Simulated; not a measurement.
# AlRu: 5 runs along one coordinate

System: AlRu (P4/mmm, 2 atoms in the cell).
Method: DFT PBE, scalar-relativistic, plane waves, PAW, no spin polarisation.

The 5 runs differ only in the geometry, by a strain of the cell at fixed fractional positions. Against run 3, the strain is εxx = η and εyy = η. The structure derives from an entry of the Crystallography Open Database.

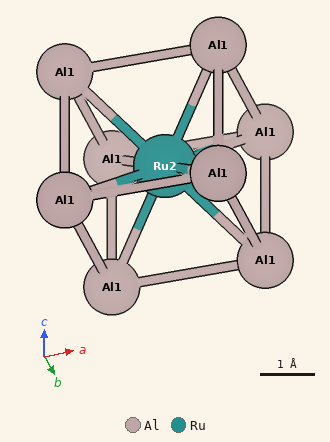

Figure 1. The structure of run 3 (ball-and-stick view of the cell of the calculation, seen at an oblique angle; atoms are numbered from 1 in the order of the input). An atom can appear more than once, as a periodic image.

### Input of run 3
```yaml
crystal:
  lattice:
    - [2.9916, 0.0, 0.0]
    - [0.0, 2.9916, 0.0]
    - [0.0, 0.0, 2.901852]
  atoms:
    - { symbol: Al, position: [0.0, 0.0, 0.0] }
    - { symbol: Ru, position: [0.5, 0.5, 0.5] }
basis:
  ecutwfc: 420
kpoints:
  mp_grid: { grid: [16, 16, 16] }
hamiltonian:
  xc: pbe
scf:
  occupations: { method: gaussian, width: 0.15 }
output:
  forces: true
  stress: true
  eigenvalues: true
```

Command:
```bash
dft run input.yaml --threads 1 --pin off --max-ram 2560MiB --backend cpu --events-out ev --progress --plain --runs-dir out
```

Lattice vectors (Å) and fractional positions of run 3:
```
   2.991600    0.000000    0.000000
   0.000000    2.991600    0.000000
   0.000000    0.000000    2.901852
Al  0.000000  0.000000  0.000000
Ru  0.500000  0.500000  0.500000
```

Run 4 differs from it as follows:
```diff
-    - [2.9916, 0.0, 0.0]
-    - [0.0, 2.9916, 0.0]
+    - [3.036474, 0.0, 0.0]
+    - [0.0, 3.036474, 0.0]
```

### Results, with one run withheld

```csv
run,strain parameter η (%),"free energy per atom, from the lowest run given (meV)",pressure (GPa)
1,−3.0000,81.68,26.55
2,−1.5000,30.89,17.53
3,0.0000,1.96,9.73
4,1.5000,?,?
5,3.0000,0.00,−2.77
```

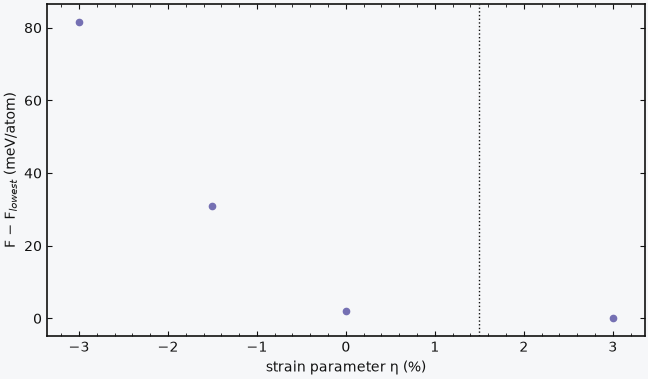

Figure 2. Free energy per atom of the runs given; the dotted line marks run 4.

What should run 4 give?

A quadratic polynomial in the coordinate, fitted to the 4 runs given, misses them by at most 0.70 meV per atom. With x = η + 0.3750, it reads F = 7.1294 − 16.831 x + 4.3689 x² (meV per atom). At run 4 it gives −9.07 meV per atom, and the run itself gives −7.60. The fit has its minimum at η = 1.5512 %.

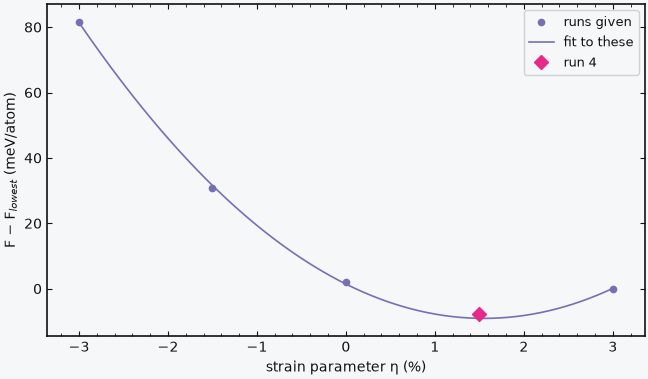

Figure 3. The fit and the withheld run.

### Output, shortened to warnings, some set-up lines, iterations and results (run 4)
```
Basis set: ecut = 420 eV, 497 PW (Γ), exchange–correlation on 48×48×40 points (8 copies of the dense FFT grid, shifted against one another)
Symmetry: 16 space group operations
k-points: 405 of 4096
Initial density: superposition of atomic densities (neutral atoms: chi_scale 0, normalization atom), corrected by the library's trained network
[...]
SCF iter   1: F=—  HF=-6417.453130 eV  |F-HF|=—  |Δ(HF+E_count)|=         —  Δρ=3.70e-3  dr2=3.52e-3  ethr=1.77e-3  ⟨swp⟩=5.0  Hψ=27565  notcnv=0
SCF iter   2: F=—  HF=-6417.452696 eV  |F-HF|=—  |Δ(HF+E_count)|=   4.34e-4  Δρ=2.13e-3  dr2=1.46e-3  ethr=1.85e-5  ⟨swp⟩=2.3  Hψ=9974  notcnv=0
SCF iter   3: F=—  HF=-6417.452404 eV  |F-HF|=—  |Δ(HF+E_count)|=   2.92e-4  Δρ=2.43e-4  dr2=1.26e-5  ethr=7.71e-6  ⟨swp⟩=2.2  Hψ=7345  notcnv=0
SCF iter   4: F=—  HF=-6417.452409 eV  |F-HF|=—  |Δ(HF+E_count)|=   4.15e-6  Δρ=8.77e-5  dr2=7.16e-7  ethr=6.66e-8  ⟨swp⟩=2.4  Hψ=8516  notcnv=0
SCF iter   5: F=—  HF=-6417.452409 eV  |F-HF|=—  |Δ(HF+E_count)|=   7.94e-8  Δρ=2.14e-5  dr2=1.02e-7  ethr=3.77e-9  ⟨swp⟩=2.5  Hψ=9484  notcnv=0
SCF iter   6: F=-6417.452409 eV  HF=-6417.452409 eV  |F-HF|=5.76e-10  |Δ(HF+E_count)|=   1.60e-8  Δρ=2.80e-6  dr2=9.15e-10  ethr=5.26e-10  ⟨swp⟩=4.5  Hψ=18129  notcnv=0
SCF 1 converged in 6 iterations: F = -6417.452409 eV  dr2 = 9.15e-10
SCF converged after 6 iterations
Free energy (F): -6417.452409 eV
Harris-Foulkes:  -6417.452409 eV  (|F-HF|=5.76e-10)
Internal energy: -6417.433887 eV  (E = F + TS)
E sigma→0 (E₀):  -6417.443148 eV
Entropy (-TS):   -0.018522 eV (-9.261 meV/atom)
Fermi energy:    16.158995 eV
--- Per-component energies (eV) ---
  E_band       = -119.503470
  E_kinetic    = 543.391821
  E_local      = -1799.204101  (includes V_loc(G=0)·N_el)
  E_nonlocal   = 354.670971
  E_hartree    = 639.668071
  E_xc         = -232.278658
  E_vxc        = -270.796100  (∫ρ·V_xc dr)
  E_paw        = -3929.245438  (= ΣΔE_a)
  E_vpaw       = -226.902806  (= ΣTr[D̂ρ^β])
  E_aug_tail   = -0.000174  (compensation charges beyond the density's cutoff)
  E_ewald      = -1994.436381
  E_smearing   = -0.018522  (= −TS)
  E_closure    = 0.000000  (closes the sum)
  Σ components = -6417.452409   (vs F -6417.452409, Δ=0.00e0)
--- Forces (eV/Å), atoms counted from 1 ---
  atom   1  Al     0.00000000     0.00000000     0.00000000
  atom   2  Ru    -0.00000000     0.00000000     0.00000000
  max |Σ_I F_I| component: 6.41e-30 eV/Å
--- Stress (GPa, compression-positive) ---
        0.256897       0.000000       0.000000
        0.000000       0.256897       0.000000
        0.000000       0.000000       8.511769
  P = ⅓ Tr σ = 3.0085 GPa (30.085 kbar)
```

Cost: 5 timed runs behind this (PBE single point; inputs of 2 atoms) took 1.5 to 3.5 s of wall time each (median 3.4 s), on one thread of Intel Xeon 6975P-C (Granite Rapids). The hosts were shared, so the times are rough. The program was a development build.
